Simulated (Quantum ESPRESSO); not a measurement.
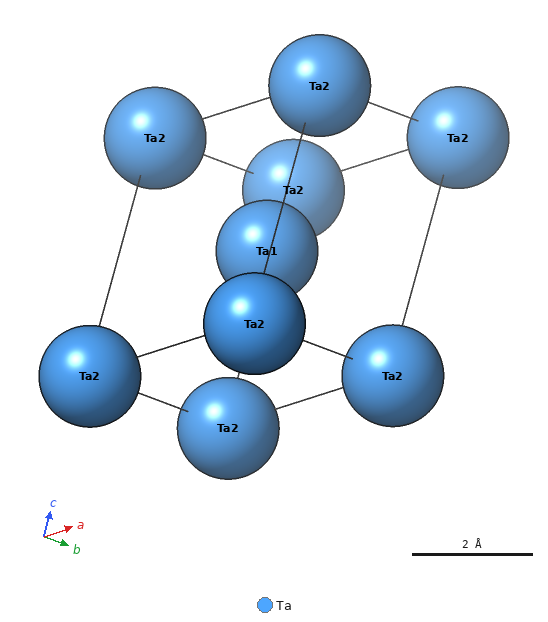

*The structure (spheres-only view of the cell of the calculation, set on other vectors, seen at an oblique angle; atoms are numbered from 1 in the order of the input). An atom can appear more than once, as a periodic image.*

Single-point calculation of Ta

The run: single-point calculation of Ta (2 atoms in the cell). Method and program: Kohn-Sham DFT of a periodic cell, rPW86PBE with rVV10, SSSP 1.3 efficiency PBE, no spin polarisation (Quantum ESPRESSO 7.5).

The structure derives from an entry of the Crystallography Open Database.

## Input
```
&CONTROL
  calculation = 'scf'
  prefix = 'pwscf'
  outdir = './tmp'
  pseudo_dir = './pseudo'
  tprnfor = .true.
  tstress = .true.
  disk_io = 'nowf'
/
&SYSTEM
  ibrav = 0
  nat = 2
  ntyp = 1
  ecutwfc = 55
  ecutrho = 440
  nbnd = 20
  input_dft = 'rvv10'
  occupations = 'smearing'
  smearing = 'fd'
  degauss = 0.00999582
/
&ELECTRONS
  conv_thr = 4d-10
  electron_maxstep = 120
  mixing_beta = 0.5
/
ATOMIC_SPECIES
Ta   180.9479 Ta_pbe_v1.uspp.F.UPF
CELL_PARAMETERS angstrom
  -0.0057154100   -2.1251726600   -2.0890494400
  -2.1102410700   -0.0027216400   -2.0920432000
   2.1047239300    2.1286368100   -4.1758476200
ATOMIC_POSITIONS crystal
Ta     0.5256849400    0.5025791600    0.4926770500
Ta     0.9743150600    0.9974208400    0.0073229500
K_POINTS automatic
10 10 6 0 0 0
```

Hardware: 1 thread of Intel Xeon (Sapphire Rapids), 16 GiB of memory available, shared host.

Launched with:
```bash
OMP_NUM_THREADS=1 pw.x -in pw.in > pw.out
```

## What the program printed
```
This program is part of the open-source Quantum ESPRESSO suite
     for quantum simulation of materials; please cite
         "P. Giannozzi et al., J. Phys.:Condens. Matter 21 395502 (2009);
         "P. Giannozzi et al., J. Phys.:Condens. Matter 29 465901 (2017);
         "P. Giannozzi et al., J. Chem. Phys. 152 154105 (2020);
          URL
     in publications or presentations arising from this work. More details at

     IMPORTANT: XC functional enforced from input :
     Exchange-correlation= RVV10
                           (   1   4  13   4  26   0   0)
     Any further DFT definition will be discarded
     Please, verify this is what you really want

     Message from routine setup:
     using ibrav=0 with symmetry is DISCOURAGED, use correct ibrav instead

     G-vector sticks info
     --------------------
     sticks:   dense  smooth     PW     G-vecs:    dense   smooth      PW
     Sum         955     483    161                39389    13907    2587

     Using Slab Decomposition

     bravais-lattice index     =            0
     lattice parameter (alat)  =       5.6314  a.u.
     unit-cell volume          =     252.5970 (a.u.)^3
     number of atoms/cell      =            2
     number of atomic types    =            1
     number of electrons       =        26.00
     number of Kohn-Sham states=           20
     kinetic-energy cutoff     =      55.0000  Ry
     charge density cutoff     =     440.0000  Ry
     scf convergence threshold =      4.0E-10
     mixing beta               =       0.5000
     number of iterations used =            8  plain     mixing
     Exchange-correlation= RVV10
                           (   1   4  13   4  26   0   0)

     celldm(1)=   5.631422  celldm(2)=   0.000000  celldm(3)=   0.000000
     celldm(4)=   0.000000  celldm(5)=   0.000000  celldm(6)=   0.000000

     crystal axes: (cart. coord. in units of alat)
               a(1) = (  -0.001918  -0.713140  -0.701019 )
               a(2) = (  -0.708130  -0.000913  -0.702023 )
               a(3) = (   0.706278   0.714303  -1.401282 )

     reciprocal axes: (cart. coord. in units 2 pi/alat)
               b(1) = (  0.355440 -1.052112 -0.357163 )
               b(2) = ( -1.060551  0.351951 -0.355135 )
               b(3) = (  0.353506  0.350017 -0.357036 )

     PseudoPot. # 1 for Ta read from file:
     Ta_pbe_v1.uspp.F.UPF
     Pseudo is Ultrasoft + core correction, Zval = 13.0
     Generated by new atomic code, or converted to UPF format
     Using radial grid of  921 points,  7 beta functions with:
                l(1) =   0
                l(2) =   0
                l(3) =   1
                l(4) =   1
                l(5) =   2
                l(6) =   2
                l(7) =   3
     Q(r) pseudized with  6 coefficients,  rinner =    1.300   1.300   1.300
                                                       1.300   1.300   1.300
                                                       1.300

     atomic species   valence    mass     pseudopotential
     Ta               13.00   180.94790     Ta( 1.00)

      2 Sym. Ops., with inversion, found ( 1 have fractional translation)

   Cartesian axes

     site n.     atom                  positions (alat units)
         1        Ta     tau(   1) = (  -0.0089323  -0.0234255  -1.4117165  )
         2        Ta     tau(   2) = (  -0.7030001  -0.6905036  -1.3934871  )

     number of k points=   304  Fermi-Dirac smearing, width (Ry)=  0.0100

     Number of k-points >= 100: set verbosity='high' to print them.

     Dense  grid:    39389 G-vectors     FFT dimensions: (  40,  40,  72)

     Smooth grid:    13907 G-vectors     FFT dimensions: (  30,  30,  48)

     Initial potential from superposition of free atoms

     starting charge      25.9978, renormalised to      26.0000

     negative rho (up, down):  1.895E-01 0.000E+00

Carrying out rVV10 run using the following parameters:
Nqs =      20    Nr_points =    1024   r_max =   100.000
b_value =  6.30000    beta =  0.00901
     q_mesh =  0.00010000  0.00030000  0.00058939  0.00100810
               0.00161396  0.00249058  0.00375900  0.00559430
               0.00824984  0.01209221  0.01765183  0.02569619
               0.03733578  0.05417739  0.07854596  0.11380545
               0.16482331  0.23864234  0.34545298  0.50000000

Gradients computed in Reciprocal space

     Starting wfcs are   26 randomized atomic wfcs

     Self-consistent Calculation

     iteration #  1     ecut=    55.00 Ry     beta= 0.50
     Davidson diagonalization with overlap
     ethr =  1.00E-02,  avg # of iterations =  2.1

     Threshold (ethr) on eigenvalues was too large:
     Diagonalizing with lowered threshold

     Davidson diagonalization with overlap
     ethr =  1.93E-04,  avg # of iterations =  2.7

     negative rho (up, down):  1.953E-01 0.000E+00

     total energy              =    -284.00593614 Ry
     estimated scf accuracy    <       0.05654941 Ry

     iteration #  2     ecut=    55.00 Ry     beta= 0.50
     Davidson diagonalization with overlap
     ethr =  2.17E-04,  avg # of iterations =  2.0

     negative rho (up, down):  1.997E-01 0.000E+00

     total energy              =    -284.00874880 Ry
     estimated scf accuracy    <       0.00680048 Ry

     iteration #  3     ecut=    55.00 Ry     beta= 0.50
     Davidson diagonalization with overlap
     ethr =  2.62E-05,  avg # of iterations =  2.4

     negative rho (up, down):  2.009E-01 0.000E+00

     total energy              =    -284.00942929 Ry
     estimated scf accuracy    <       0.00206359 Ry

     iteration #  4     ecut=    55.00 Ry     beta= 0.50
     Davidson diagonalization with overlap
     ethr =  7.94E-06,  avg # of iterations =  2.2

     negative rho (up, down):  2.023E-01 0.000E+00

     total energy              =    -284.00975661 Ry
     estimated scf accuracy    <       0.00014391 Ry

     iteration #  5     ecut=    55.00 Ry     beta= 0.50
     Davidson diagonalization with overlap
     ethr =  5.54E-07,  avg # of iterations =  2.2

     negative rho (up, down):  2.023E-01 0.000E+00

     total energy              =    -284.00976897 Ry
     estimated scf accuracy    <       0.00000702 Ry

     iteration #  6     ecut=    55.00 Ry     beta= 0.50
     Davidson diagonalization with overlap
     ethr =  2.70E-08,  avg # of iterations =  2.0

     negative rho (up, down):  2.024E-01 0.000E+00

     total energy              =    -284.00977031 Ry
     estimated scf accuracy    <       0.00000011 Ry

     iteration #  7     ecut=    55.00 Ry     beta= 0.50
     Davidson diagonalization with overlap
     ethr =  4.14E-10,  avg # of iterations =  2.0

     negative rho (up, down):  2.024E-01 0.000E+00

     total energy              =    -284.00977033 Ry
     estimated scf accuracy    <          4.4E-09 Ry

     iteration #  8     ecut=    55.00 Ry     beta= 0.50
     Davidson diagonalization with overlap
     ethr =  1.67E-11,  avg # of iterations =  2.1

     negative rho (up, down):  2.024E-01 0.000E+00

     End of self-consistent calculation

     Number of k-points >= 100: set verbosity='high' to print the bands.

     the Fermi energy is    18.3303 ev

!    total energy              =    -284.00977033 Ry
     estimated scf accuracy    <          3.6E-10 Ry
     smearing contrib. (-TS)   =      -0.01102874 Ry
     internal energy E=F+TS    =    -283.99874159 Ry

     The total energy is F=E-TS. E is the sum of the following terms:
     one-electron contribution =     -34.16111896 Ry
     hartree contribution      =      29.31481741 Ry
     xc contribution           =     -84.74104079 Ry
     ewald contribution        =    -194.41139925 Ry

     convergence has been achieved in   8 iterations

     negative rho (up, down):  2.024E-01 0.000E+00

     Forces acting on atoms (cartesian axes, Ry/au):

     atom    1 type  1   force =     0.02039399    0.02384383   -0.01878911
     atom    2 type  1   force =    -0.02039399   -0.02384383    0.01878911

     Total force =     0.051720     Total SCF correction =     0.000089

     Computing stress (Cartesian axis) and pressure

     negative rho (up, down):  2.024E-01 0.000E+00
          total   stress  (Ry/bohr**3)                   (kbar)     P=       40.91
   0.00032621   0.00001112  -0.00004530           47.99        1.64       -6.66
   0.00001112   0.00030190  -0.00000350            1.64       44.41       -0.51
  -0.00004530  -0.00000350   0.00020622           -6.66       -0.51       30.34

=------------------------------------------------------------------------------=
   JOB DONE.
=------------------------------------------------------------------------------=
```

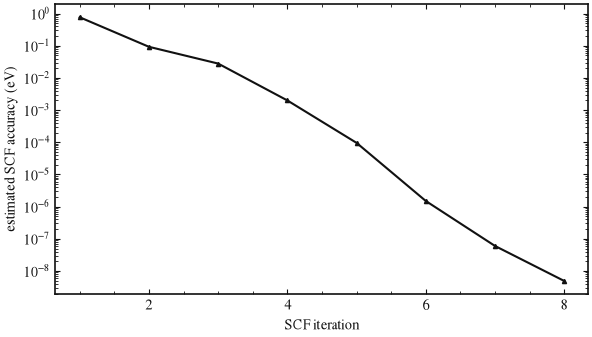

*Convergence of the self-consistent field: estimated SCF accuracy against the iteration.*

The field takes 8 iterations in all.

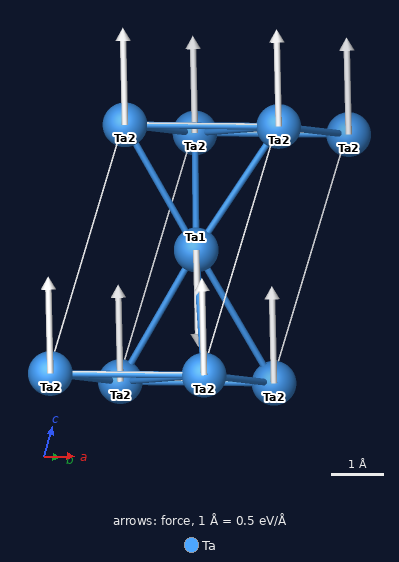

*Forces on the atoms as white arrows (ball-and-stick view of the cell of the calculation, set on other vectors, seen at an oblique angle; atoms are numbered from 1 in the order of the input).*

The largest act on Ta1, Ta2 (0.94 eV/Å). The geometry is not a stationary point of this energy.

## Summary

| quantity | value |
| --- | --- |
| outcome | converged |
| space group (tolerance 0.01 Å) | P-1 (2) |
| electrons treated | 26 |
| free energy | −3864.1498 eV |
| Fermi energy | 18.330 eV |
| gap on the k-point mesh | none (metallic) |
| pressure | 4.09 GPa |
| largest force (length of the vector) | 0.940 eV/Å |
| wall time | 2.1 min |
| peak memory | 0.45 GiB |

Further notes kept with the run: potentials made for another functional. Notes on the run: negative rho. Points of doubt noted for this run: potentials made for another functional. Spin–orbit coupling is left out, which matters for Ta.
